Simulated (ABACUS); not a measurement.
Single-point calculation, with input and output: Ti (part 2 of 2)

Ti (2 atoms in the cell); Kohn-Sham DFT of a periodic cell, PBEsol, PseudoDojo NC SR 0.4.1 PBEsol standard, no spin polarisation (ABACUS 3.10.1); cutoff 1142.88 eV, 10×10×6 k-mesh, fermi-dirac of 0.05 eV. The structure derives from an entry of the Crystallography Open Database. It belongs to a series of runs on one base structure; here: atoms moved at random by about 0.05 A.

Geometry of the input (Å; fractional positions):
```
2.9500  0.0000  0.0000
-1.4750  2.5548  0.0000
0.0000  0.0000  4.6800
Ti 0.6862  0.3269  0.7485
Ti 0.3380  0.6729  0.2487
```

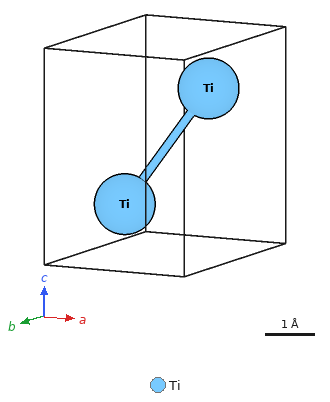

Figure 1. The input geometry (ball-and-stick view of the cell of the calculation, seen at an oblique angle). An atom can appear more than once, as a periodic image.

**Output, continued**
```
----------------------------------------------------------

 PW ALGORITHM --------------- ION=   1  ELEC=   3--------------------------------

 Density error is 0.000362818151169
                          Error Threshold = 0.000131050436541
----------------------------------------------------------
     Energy           Rydberg                 eV
----------------------------------------------------------
 E_KohnSham     -237.2006648538      -3227.2806114000
 E_Harris       -237.3091286517      -3228.7563370778
 E_Fermi        0.9595359711         13.0551566430
----------------------------------------------------------

 PW ALGORITHM --------------- ION=   1  ELEC=   4--------------------------------

 Density error is 2.27889585932e-05
                          Error Threshold = 1.51174229654e-06
----------------------------------------------------------
     Energy           Rydberg                 eV
----------------------------------------------------------
 E_KohnSham     -237.2009211951      -3227.2840991023
 E_Harris       -237.2200703979      -3227.5446373732
 E_Fermi        0.9579222992         13.0332015106
----------------------------------------------------------

 PW ALGORITHM --------------- ION=   1  ELEC=   5--------------------------------

 Density error is 5.55454646859e-06
                          Error Threshold = 9.49539941385e-08
----------------------------------------------------------
     Energy           Rydberg                 eV
----------------------------------------------------------
 E_KohnSham     -237.2009209840      -3227.2840962301
 E_Harris       -237.2079828198      -3227.3801774354
 E_Fermi        0.9578725778         13.0325250162
----------------------------------------------------------

 PW ALGORITHM --------------- ION=   1  ELEC=   6--------------------------------

 Density error is 1.26741214959e-07
                          Error Threshold = 2.31439436191e-08
----------------------------------------------------------
     Energy           Rydberg                 eV
----------------------------------------------------------
 E_KohnSham     -237.2009217389      -3227.2841065010
 E_Harris       -237.2010136482      -3227.2853569913
 E_Fermi        0.9578902882         13.0327659786
----------------------------------------------------------

 PW ALGORITHM --------------- ION=   1  ELEC=   7--------------------------------

 Density error is 1.01247445344e-08
                          Error Threshold = 5.28088395661e-10
----------------------------------------------------------
     Energy           Rydberg                 eV
----------------------------------------------------------
 E_KohnSham     -237.2009217704      -3227.2841069301
 E_Harris       -237.2001469602      -3227.2735650956
 E_Fermi        0.9578807288         13.0326359166
----------------------------------------------------------

 PW ALGORITHM --------------- ION=   1  ELEC=   8--------------------------------

 Density error is 4.05143196073e-09
                          Error Threshold = 4.21864355602e-11
----------------------------------------------------------
     Energy           Rydberg                 eV
----------------------------------------------------------
 E_KohnSham     -237.2009217723      -3227.2841069560
 E_KS(sigma->0) -237.2001761364      -3227.2739620582
 E_Harris       -237.2015633096      -3227.2928355188
 E_band         -23.6035001008       -321.1420941148
 E_one_elec     -82.3147173226       -1119.9491848461
 E_Hartree      48.6947964554        662.5266947438
 E_xc           -34.5041313841       -469.4527913645
 E_Ewald        -169.0753782491      -2300.3885356936
 E_entropy(-TS) -0.0014912719        -0.0202897956
 E_descf        0.0000000000         0.0000000000
 E_exx          0.0000000000         0.0000000000
 E_Fermi        0.9578947299         13.0328264103
----------------------------------------------------------

 charge density convergence is achieved
 final etot is -3227.284107 eV
 EFERMI = 13.03282641 eV

 STATE ENERGY(eV) AND OCCUPATIONS    NSPIN == 1
 1/76 kpoint (Cartesian) = 0.0000 0.0000 0.0000 (3067 pws)
       1       -43.5804     0.00333333
       2       -43.4483     0.00333333
       3       -20.2767     0.00333333
       4       -19.6614     0.00333333
       5       -19.6418     0.00333333
       6       -19.5888     0.00333333
       7       -19.5614     0.00333333
       8       -19.5481     0.00333333
       9        6.88020     0.00333333
      10        10.3878     0.00333333
      11        13.7564    1.72910e-09
      12        13.7871    9.36558e-10
      13        13.8552    2.39616e-10
      14        13.8874    1.25982e-10
      15        14.2939    3.71166e-14
      16        14.3524    1.15023e-14

 2/76 kpoint (Cartesian) = 0.033898 0.019571 0.0000 (3080 pws)
       1       -43.5708     0.00666667
       2       -43.4447     0.00666667
       3       -20.2550     0.00666667
       4       -19.7012     0.00666667
       5       -19.6597     0.00666667
       6       -19.5984     0.00666667
       7       -19.5974     0.00666667
       8       -19.5628     0.00666667
       9        7.15604     0.00666667
      10        10.6064     0.00666667
      11        13.3006    3.13107e-05
      12        13.3940    4.85464e-06
      13        14.0266    1.55556e-11
      14        14.1002    3.56868e-12
      15        14.3003    6.52143e-14
      16        14.3885    1.11908e-14

 3/76 kpoint (Cartesian) = 0.067797 0.039142 0.0000 (3094 pws)
       1       -43.5450     0.00666667
       2       -43.4360     0.00666667
       3       -20.1941     0.00666667
       4       -19.8126     0.00666667
       5       -19.7127     0.00666667
       6       -19.6976     0.00666667
       7       -19.6276     0.00666667
       8       -19.5791     0.00666667
       9        7.93307     0.00666667
      10        11.1262     0.00666667
      11        12.5151     0.00666645
      12        12.8393     0.00653039
      13        13.8317    7.67138e-10
      14        14.1116    2.84456e-12
      15        14.2660    1.29699e-13
      16        14.5819    2.33832e-16

 4/76 kpoint (Cartesian) = 0.10169 0.058714 0.0000 (3092 pws)
       1       -43.5105     0.00666667
       2       -43.4276     0.00666667
       3       -20.1063     0.00666667
       4       -19.9527     0.00666667
       5       -19.8499     0.00666667
       6       -19.7411     0.00666667
       7       -19.6761     0.00666667
       8       -19.6006     0.00666667
       9        9.04443     0.00666667
      10        11.4179     0.00666667
      11        11.8525     0.00666667
      12        12.4858     0.00666655
      13        13.7238    6.64526e-09
      14        13.8160    1.05108e-09
      15        13.9139    1.48365e-10
      16        15.3494    5.03922e-23

 5/76 kpoint (Cartesian) = 0.13559 0.078285 0.0000 (3112 pws)
       1       -43.4781     0.00666667
       2       -43.4251     0.00666667
       3       -20.0670     0.00666667
       4       -20.0124     0.00666667
       5       -19.9569     0.00666667
       6       -19.7748     0.00666667
       7       -19.7381     0.00666667
       8       -19.6190     0.00666667
       9        10.1491     0.00666667
      10        11.1956     0.00666667
      11        11.4288     0.00666667
      12        12.3988     0.00666665
      13        13.5975    8.30324e-08
      14        13.6628    2.24978e-08
      15        13.9987    2.71954e-11
      16        16.0667    2.96722e-29

 6/76 kpoint (Cartesian) = 0.16949 0.097856 0.0000 (3086 pws)
       1       -43.4626     0.00333333
       2       -43.4273     0.00333333
       3       -20.1107     0.00333333
       4       -19.9970     0.00333333
       5       -19.9604     0.00333333
       6       -19.7874     0.00333333
       7       -19.7779     0.00333333
       8       -19.6262     0.00333333
       9        10.7540     0.00333333
      10        10.9232     0.00333333
      11        11.2838     0.00333333
      12        12.3977     0.00333332
      13        13.5180    2.03589e-07
      14        13.5725    6.84342e-08
      15        14.1577    5.65555e-13
      16        16.3479    5.34666e-32

[... levels at 70 further k points ...]

------------------------------------------------------------------------------------------
 TOTAL-FORCE (eV/Angstrom)
------------------------------------------------------------------------------------------
                       Ti1        -0.0910139241         0.0467904235         0.0048586496
                       Ti2         0.0910139241        -0.0467904235        -0.0048586496
------------------------------------------------------------------------------------------

----------------------------------------------------------------
 TOTAL-STRESS (KBAR)
----------------------------------------------------------------
       -59.0032877473         6.7823941136        -0.0145128692
         6.7823941136       -52.0195310818         0.0078206703
        -0.0145128692         0.0078206703       -59.8423558970
----------------------------------------------------------------
 TOTAL-PRESSURE: -56.955058 KBAR

 --------------------------------------------
 !FINAL_ETOT_IS -3227.2841069560208780 eV
 --------------------------------------------
```

**Standard output**
```
ABACUS v3.10.1

               Atomic-orbital Based Ab-initio Computation at UStc

%%%%%%%%%%%%%%%%%%%%%%%%%%%%%%%%%%%%%%%%%%%%%%%%%%%%%%%%%%%%%%%%%%%%%%%%%%%%%%%%%%%%%%%%%%%%%%%%%%%%%%%%%
 Warning: the number of valence electrons in pseudopotential > 4 for Ti: [Ar] 3d2 4s2
 Pseudopotentials with additional electrons can yield (more) accurate outcomes, but may be less efficient.
 If you're confident that your chosen pseudopotential is appropriate, you can safely ignore this warning.
%%%%%%%%%%%%%%%%%%%%%%%%%%%%%%%%%%%%%%%%%%%%%%%%%%%%%%%%%%%%%%%%%%%%%%%%%%%%%%%%%%%%%%%%%%%%%%%%%%%%%%%%%

 UNIFORM GRID DIM        : 36 * 36 * 54
 UNIFORM GRID DIM(BIG)   : 36 * 36 * 54
 ---------------------------------------------------------
 Self-consistent calculations for electrons
 ---------------------------------------------------------
 SPIN    KPOINTS         PROCESSORS  THREADS
 1       304             4           4
 ---------------------------------------------------------
 Use plane wave basis
 ---------------------------------------------------------
 ELEMENT NATOM       XC
 Ti      2
 ---------------------------------------------------------
 Initial plane wave basis and FFT box
 ---------------------------------------------------------
 -------------------------------------------
 SELF-CONSISTENT :
 -------------------------------------------
 START CHARGE      : atomic
 ITER       ETOT/eV          EDIFF/eV         DRHO
 DA1     -3.22670434e+03   0.00000000e+00   1.2706e-01
 DA2     -3.22718296e+03  -4.78622362e-01   3.1452e-02
 DA3     -3.22728061e+03  -9.76479927e-02   3.6282e-04
 DA4     -3.22728410e+03  -3.48770223e-03   2.2789e-05
 DA5     -3.22728410e+03   2.87213541e-06   5.5545e-06
 DA6     -3.22728411e+03  -1.02708349e-05   1.2674e-07
 DA7     -3.22728411e+03  -4.29154227e-07   1.0125e-08
 DA8     -3.22728411e+03  -2.59118057e-08   4.0514e-09
----------------------------------------------------------------
 TOTAL-STRESS (KBAR)
----------------------------------------------------------------
       -59.0032877473         6.7823941136        -0.0145128692
         6.7823941136       -52.0195310818         0.0078206703
        -0.0145128692         0.0078206703       -59.8423558970
----------------------------------------------------------------
 TOTAL-PRESSURE: -56.955058 KBAR
```

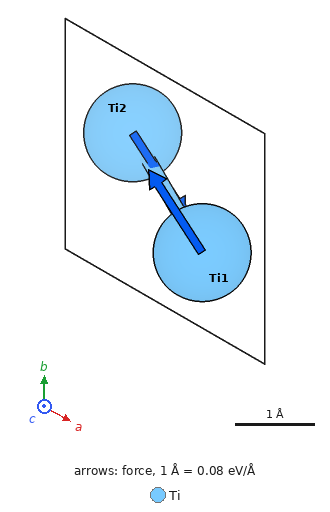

Figure 2. Forces on the atoms as blue arrows (ball-and-stick view of the cell of the calculation, along the c axis; atoms are numbered from 1 in the order of the input). The largest act on Ti1, Ti2 (0.10 eV/Å). The geometry is not a stationary point of this energy.

**Summary**

```csv
quantity,value
outcome,converged
space group (tolerance 0.01 Å),Cmcm (63)
electrons treated,24
free energy,−3227.2841 eV
Fermi energy,13.033 eV
gap on the k-point mesh,none (metallic)
pressure,−5.70 GPa
largest force (length of the vector),0.102 eV/Å
```

The cell is under a tension of 5.7 GPa at this level, so it is not at its volume of zero pressure.

Hardware used: 4 MPI ranks of Intel Xeon 6975P-C (Granite Rapids). The host was shared with other jobs.
